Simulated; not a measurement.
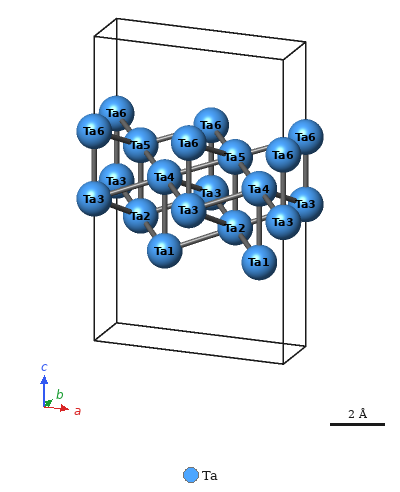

Figure 1. The input geometry (ball-and-stick view of the 2 × 1 repeat of the cell, with the vacuum cut short, seen slightly off an axis; atoms are numbered from 1 in the order of the input). An atom can appear more than once, as a periodic image. Near neighbours in the periodic cell (some may lie outside the picture): Ta has 4 Ta at 2.52 to 2.82 Å; Ta has 7 Ta at 2.52 to 2.82 Å.

## Run report: Ta, single-point calculation

Ta (slab, 6 atoms in the cell), computed with DFT LDA, scalar-relativistic, plane waves, PAW, PAW set soft_1, no spin polarisation.

The structure derives from an entry of the Crystallography Open Database. Figures and captions count atoms from 1; the log counts them from 0 in places.

### The input
```yaml
crystal:
  lattice:
    - [4.6002247505, 0.0, 0.0]
    - [-2.3001123753, 3.9839114971, 0.0]
    - [0.0, 0.0, 21.0017722287]
  atoms:
    - { symbol: Ta, position: [0.6666666667, 0.3333333333, 0.1904601172] }
    - { symbol: Ta, position: [0.3333333333, 0.6666666667, 0.2351714366] }
    - { symbol: Ta, position: [0.0, 0.0, 0.2798827559] }
    - { symbol: Ta, position: [0.6666666667, 0.3333333333, 0.3217918384] }
    - { symbol: Ta, position: [0.3333333333, 0.6666666667, 0.3611059484] }
    - { symbol: Ta, position: [0.0, 0.0, 0.4000506308] }
basis:
  ecutwfc: 420
kpoints:
  mp_grid: { grid: [6, 6, 1] }
hamiltonian:
  xc: lda
  pseudopotentials: { kind: paw, paw: { folder: soft_1 } }
scf:
  occupations: { method: gaussian, width: 0.1 }
output:
  forces: true
  eigenvalues: true
efield:
  axis: 3
  dipole_correction: true
  ramp_width: 0.04
```

Machine: 1 thread of Intel Xeon @ 2.50GHz (Skylake/Cascade Lake), 189 GiB of memory available, shared host.

Launched with:
```bash
dft run input.yaml --threads 1 --pin off --max-ram 3072MiB --backend cpu --events-out ev --progress --plain --runs-dir out
```

### Log
```
Warning: [file] the record states the generating functional pbe (its physics header spells it `PBE`), which answers neither for hamiltonian.xc's functional nor for the lda family's — results may be inconsistent (PPs are generated against a specific XC)
Engine: dft, x86_64-unknown-linux-gnu
Pseudopotentials: kind: paw
Pseudopotential: Ta, paw, valence charge 13, recommended cutoff 420 eV (normal), [file]
Functional definition: SPW92
  exchange = slater_x
  correlation = pw_c
Crystal: 6 atoms, lattice volume = 384.897 Å³
Basis set: ecut = 420 eV, 7613 PW (Γ)
Bands: 47, of which v1, the nominal top of the filled ones, is band 39 counted from 1 (38 counted from 0)
Symmetry: 6 space group operations
Space group: P3m1 (ITA 156), of the structure as read, at distance tolerance 7.3e-5 Å
k-points: 7 of 36 (time reversal used)
Non-local potential: Ta, projectors of the file, l = 0: 3, l = 1: 2, l = 2: 2, l = 3: 1
PAW form: soft (Blöchl's): semilocal exchange-correlation on the pseudo side does not see the compensation charge
PAW frozen core: Ta, regenerated for the run's functional, and the local potential with it (the file was generated under x = pbe(κ = 0.804, μ = 0.2195149727645171), c = pbe(β = 0.06672455060314922))
PAW one-centre angular grid: Ta, 590 points (default); XC on 64 Gauss nodes
Initial density: superposition of atomic densities (neutral atoms: chi_scale 0, normalization atom)
Initial wavefunctions: pseudopotential atomic-orbital guess
Functional: x = slater, c = lda
SCF iter   1: F=—  HF=-58100.085964 eV  |F-HF|=—  |Δ(HF+E_count)|=         —  Δρ=4.09e-2  dr2=5.50e1  ethr=3.10e-3  p=-0.000 e·Å  D=-5.58e-7 V/Å  ΔV_dip=0.00 eV  dr2_dipole=1.30e0  V_vac-E_F(+/−)=7.64/7.64 eV  ⟨swp⟩=9.1  Hψ=1640  notcnv=0
efield: sawtooth ramp at fractional position 0.7753 (placed from the atoms, in the widest stretch of the axis that holds none; the zero of the levels goes with the place), width 0.0400; the density the first Hamiltonian is built on has a dipole p = -0.000 e·Å; the dipole correction subtracts the counter field D = -5.58e-7 V/Å, which shifts the + side's vacuum level by +0.00 eV against the − side's; the planar-averaged density in the ramp window peaks in size at 1.1e-6 e/Å³
preconditioner: auto → LDOS  [metal: Δε(μ)=0.053 eV  Ē_g=4.313 eV  σ=0.100 eV  W_gap=0.28  n_scr=66 (ndim 8)  ℏωp=10.4 eV  f_vac=0.604  D(μ)=4.85/eV (n_scr^D=10)  β→1.0]
SCF iter   2: F=—  HF=-58105.669861 eV  |F-HF|=—  |Δ(HF+E_count)|=    5.58e0  Δρ=7.30e-2  dr2=2.13e2  ethr=3.10e-3  p=0.166 e·Å  D=7.78e-2 V/Å  ΔV_dip=-1.63 eV  dr2_dipole=1.00e1  V_vac-E_F(+/−)=-0.05/1.58 eV  ⟨swp⟩=14.0  Hψ=2067  notcnv=0  defer=8  recentre
SCF iter   3: F=—  HF=-58094.307907 eV  |F-HF|=—  |Δ(HF+E_count)|=    1.14e1  Δρ=1.92e-2  dr2=1.30e1  ethr=3.10e-3  p=0.039 e·Å  D=1.83e-2 V/Å  ΔV_dip=-0.38 eV  dr2_dipole=1.89e-1  V_vac-E_F(+/−)=5.68/6.06 eV  ⟨swp⟩=7.0  Hψ=1355  notcnv=0  defer=13
SCF iter   4: F=—  HF=-58092.851479 eV  |F-HF|=—  |Δ(HF+E_count)|=    1.46e0  Δρ=5.75e-3  dr2=7.47e-1  ethr=3.10e-3  p=-0.149 e·Å  D=-6.99e-2 V/Å  ΔV_dip=1.47 eV  dr2_dipole=3.03e-1  V_vac-E_F(+/−)=5.25/3.79 eV  ⟨swp⟩=6.4  Hψ=783  notcnv=0  defer=16
SCF iter   5: F=—  HF=-58092.802560 eV  |F-HF|=—  |Δ(HF+E_count)|=   4.89e-2  Δρ=2.75e-3  dr2=1.99e-1  ethr=9.58e-4  p=-0.093 e·Å  D=-4.35e-2 V/Å  ΔV_dip=0.91 eV  dr2_dipole=7.45e-6  V_vac-E_F(+/−)=5.02/4.11 eV  ⟨swp⟩=3.0  Hψ=457  notcnv=0  defer=15
SCF iter   6: F=—  HF=-58092.779946 eV  |F-HF|=—  |Δ(HF+E_count)|=   2.26e-2  Δρ=6.58e-4  dr2=4.19e-3  ethr=2.55e-4  p=-0.047 e·Å  D=-2.23e-2 V/Å  ΔV_dip=0.47 eV  dr2_dipole=1.35e-3  V_vac-E_F(+/−)=4.20/3.74 eV  ⟨swp⟩=3.1  Hψ=496  notcnv=0  defer=15
SCF iter   7: F=—  HF=-58092.780374 eV  |F-HF|=—  |Δ(HF+E_count)|=   4.28e-4  Δρ=4.50e-4  dr2=3.44e-3  ethr=5.38e-6  p=-0.028 e·Å  D=-1.30e-2 V/Å  ΔV_dip=0.27 eV  dr2_dipole=3.65e-5  V_vac-E_F(+/−)=4.03/3.76 eV  ⟨swp⟩=3.6  Hψ=589  notcnv=0  defer=14
SCF iter   8: F=—  HF=-58092.780064 eV  |F-HF|=—  |Δ(HF+E_count)|=   3.10e-4  Δρ=9.43e-5  dr2=1.80e-4  ethr=4.41e-6  p=-0.022 e·Å  D=-1.05e-2 V/Å  ΔV_dip=0.22 eV  dr2_dipole=1.09e-5  V_vac-E_F(+/−)=3.95/3.73 eV  ⟨swp⟩=2.0  Hψ=414  notcnv=0  defer=14
SCF iter   9: F=—  HF=-58092.780077 eV  |F-HF|=—  |Δ(HF+E_count)|=   1.24e-5  Δρ=4.60e-5  dr2=6.02e-5  ethr=2.31e-7  p=-0.020 e·Å  D=-9.34e-3 V/Å  ΔV_dip=0.20 eV  dr2_dipole=2.06e-7  V_vac-E_F(+/−)=3.92/3.73 eV  ⟨swp⟩=2.7  Hψ=511  notcnv=0  defer=14
SCF iter  10: F=—  HF=-58092.780464 eV  |F-HF|=—  |Δ(HF+E_count)|=   3.87e-4  Δρ=1.13e-5  dr2=2.13e-6  ethr=7.71e-8  p=-0.020 e·Å  D=-9.41e-3 V/Å  ΔV_dip=0.20 eV  dr2_dipole=3.85e-7  V_vac-E_F(+/−)=3.93/3.73 eV  ⟨swp⟩=2.1  Hψ=396  notcnv=0  defer=14
SCF iter  11: F=—  HF=-58092.780465 eV  |F-HF|=—  |Δ(HF+E_count)|=   1.39e-6  Δρ=5.04e-6  dr2=1.99e-7  ethr=2.73e-9  p=-0.020 e·Å  D=-9.42e-3 V/Å  ΔV_dip=0.20 eV  dr2_dipole=2.23e-9  V_vac-E_F(+/−)=3.93/3.73 eV  ⟨swp⟩=2.1  Hψ=463  notcnv=0  defer=14
SCF iter  12: F=-58092.780465 eV  HF=-58092.780465 eV  |F-HF|=3.48e-8  |Δ(HF+E_count)|=   2.49e-7  Δρ=1.69e-6  dr2=2.36e-8  ethr=1.28e-10  p=-0.020 e·Å  D=-9.42e-3 V/Å  ΔV_dip=0.20 eV  dr2_dipole=8.90e-11  V_vac-E_F(+/−)=3.93/3.73 eV  ⟨swp⟩=20.9  Hψ=1938  notcnv=0
SCF 1 converged in 12 iterations: F = -58092.780465 eV  dr2 = 2.36e-8
  greatest PAW one-centre occupation: 0.999 electrons in one spin orbital (limit 2), on the Ta atom at site 3 (counted from 0), in its partial waves of l = 0
```

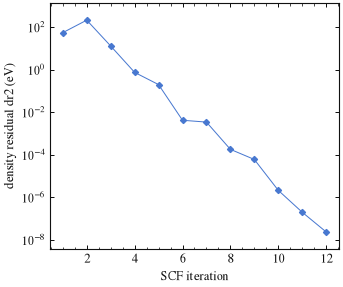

Figure 2. Convergence of the self-consistent field: density residual dr2 against the SCF iteration. The residual comes down, with one marked jump up, by a factor of about 4, at step 2.

```
SCF converged after 12 iterations
Free energy (F): -58092.780465 eV
Harris-Foulkes:  -58092.780465 eV  (|F-HF|=3.48e-8)
Internal energy: -58092.755215 eV  (E = F + TS)
E sigma→0 (E₀):  -58092.767840 eV
Entropy (-TS):   -0.025250 eV (-4.208 meV/atom)
Fermi energy:    2.480910 eV
Dipole field:    D = -0.009433 V/Å  (p = -0.020064 e·Å, saw-weighted, corrected)
Work function:   Φ+ = 3.9275 eV   Φ− = 3.7294 eV
Levels:          The Fermi level and band energies are counted from a zero that moves with the ramp; work functions are not
--- Per-component energies (eV) ---
  E_band       = -1891.505955
  E_kinetic    = 2367.311455
  E_local      = -61607.898568  (includes V_loc(G=0)·N_el)
  E_nonlocal   = -34.731503
  E_hartree    = 29713.295242
  E_xc         = -1906.713565
  E_vxc        = -1398.658393  (∫ρ·V_xc dr)
  E_paw        = -48345.475059  (= ΣΔE_a)
  E_vpaw       = -644.175970  (= ΣTr[D̂ρ^β])
  E_aug_tail   = 0.000610  (compensation charges beyond the density's cutoff)
  E_efield     = 0.000095  (sawtooth field / dipole correction)
  E_vefield    = 0.043791  (∫n·V_field dr)
  E_ewald      = 21719.902095
  E_core_change = 1.553983  (= ΣΔE_core)
  E_smearing   = -0.025250  (= −TS)
  E_closure    = -0.000000  (closes the sum)
  Σ components = -58092.780465   (vs F -58092.780465, Δ=0.00e0)
--- Forces (eV/Å), atoms counted from 1 ---
  atom   1  Ta    -0.00000000     0.00000000     2.12487035
  atom   2  Ta     0.00000000    -0.00000000    -0.21580783
  atom   3  Ta    -0.00000000     0.00000000    -1.98033932
  atom   4  Ta     0.00000000     0.00000000     0.01805882
  atom   5  Ta    -0.00000000     0.00000000    -0.00018883
  atom   6  Ta     0.00000000    -0.00000000     0.05328158
  max |Σ_I F_I| component: 1.25e-4 eV/Å
--- Band table (eV; the first three rows and the last of 7) ---
  k-point 0: bands = ["-65.2953", "-64.9930", "-64.7424", "-64.5819", "-64.4159", "-64.3526", "-32.0832", "-32.0004", "-31.7595", "-31.7595", "-31.6325", "-31.6325", "-31.5935", "-31.5935", "-31.3949", "-31.2246", "-31.2246", "-31.1636", "-30.7951", "-30.7409", "-30.7409", "-30.5860", "-30.5776", "-30.5776", "-4.7039", "-2.0673", "-1.1628", "-1.1628", "0.4721", "0.5764", "0.5764", "0.7929", "1.1290", "1.1290", "1.3583", "1.5669", "1.5669", "2.1661", "2.1661", "2.5211", "2.7030", "2.7585", "2.7585", "4.8145", "4.9459", "4.9459", "5.1308"]
  k-point 1: bands = ["-65.2948", "-64.9913", "-64.7380", "-64.5833", "-64.4190", "-64.3552", "-32.0968", "-32.0160", "-31.8312", "-31.7877", "-31.7061", "-31.6794", "-31.4978", "-31.4855", "-31.3927", "-31.2013", "-31.1879", "-31.1073", "-30.8265", "-30.7351", "-30.7213", "-30.6509", "-30.5782", "-30.5756", "-4.2996", "-1.9012", "-1.0180", "-0.9329", "-0.1237", "0.0351", "0.5355", "0.6214", "0.9976", "1.1842", "1.6117", "1.6853", "1.7645", "2.2718", "2.3781", "2.5967", "2.8594", "2.9628", "3.2473", "4.4794", "4.6783", "4.8098", "5.0080"]
  k-point 2: bands = ["-65.2937", "-64.9880", "-64.7283", "-64.5863", "-64.4256", "-64.3603", "-32.1289", "-32.0502", "-31.9406", "-31.7614", "-31.7418", "-31.6723", "-31.5296", "-31.4224", "-31.2770", "-31.1888", "-31.1040", "-31.0456", "-30.8982", "-30.7711", "-30.7261", "-30.6737", "-30.5800", "-30.5587", "-3.2203", "-1.5851", "-1.1504", "-0.5715", "-0.3722", "-0.2903", "0.5372", "0.6063", "0.7136", "1.1640", "1.4883", "1.6409", "1.6920", "2.2918", "2.3588", "2.9091", "3.1432", "3.2646", "3.5496", "4.0811", "4.2264", "4.7039", "4.9832"]
  k-point 6: bands = ["-65.2929", "-64.9857", "-64.7203", "-64.5885", "-64.4314", "-64.3640", "-32.1366", "-32.1154", "-31.8205", "-31.7784", "-31.7310", "-31.7204", "-31.5273", "-31.4586", "-31.4317", "-31.1077", "-31.1060", "-30.9356", "-30.8882", "-30.7365", "-30.7214", "-30.6866", "-30.6304", "-30.5311", "-1.7165", "-1.6430", "-1.5227", "-0.7520", "-0.5329", "-0.4835", "0.7690", "0.9062", "1.3115", "1.5269", "1.6285", "1.6367", "1.9541", "2.3174", "2.3630", "2.4739", "2.5218", "2.9299", "3.7441", "3.8705", "3.9039", "4.0438", "4.5090"]
```

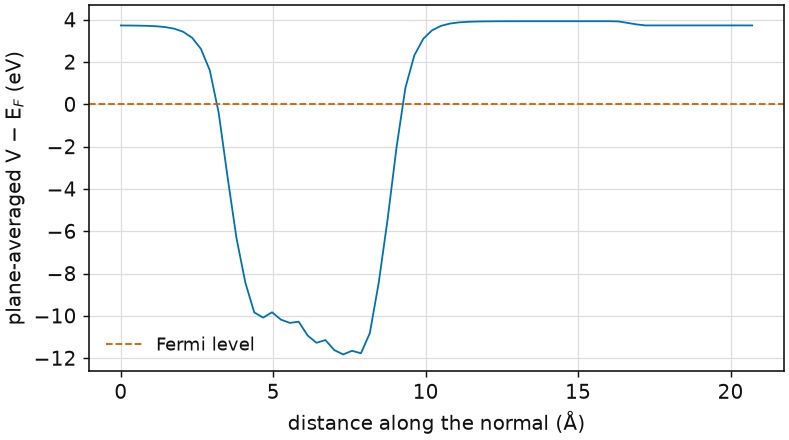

Figure 3. Plane average of the electrostatic potential energy of an electron across the cell, from the Fermi level. The vacuum level lies 3.93 eV above the Fermi level on the upper side and 3.73 eV on the lower.

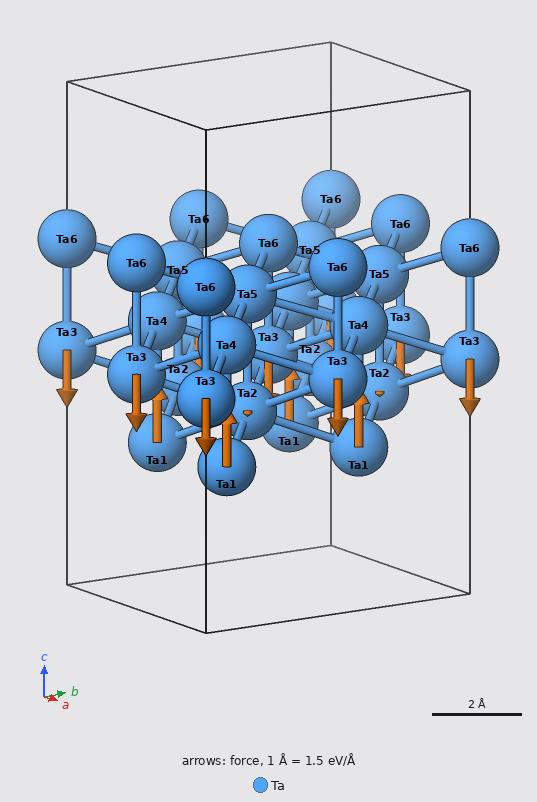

Figure 4. Forces on the atoms as orange arrows (ball-and-stick view of the 2 × 2 repeat of the cell, with the vacuum cut short, seen slightly off an axis; atoms are numbered from 1 in the order of the input); the smallest are left out. The largest act on Ta1 (2.12 eV/Å); Ta3 (1.98 eV/Å). The geometry is not a stationary point of this energy.

### Summary

| quantity | value |
| --- | --- |
| outcome | converged |
| electrons treated | 78 |
| free energy | −58092.7805 eV |
| vacuum level above the Fermi level, top face | 3.93 eV |
| vacuum level above the Fermi level, bottom face | 3.73 eV |
| Fermi energy | 2.481 eV |
| gap on the k-point mesh | none (metallic) |
| vacuum level above the Fermi level (upper face) | 3.93 eV |
| largest force (length of the vector) | 2.125 eV/Å |
| wall time | 25 s |
| peak memory | 0.48 GiB |

### Remarks

Notes on the run: the PAW datasets were made with another functional. Spin–orbit coupling is left out, which matters for Ta.
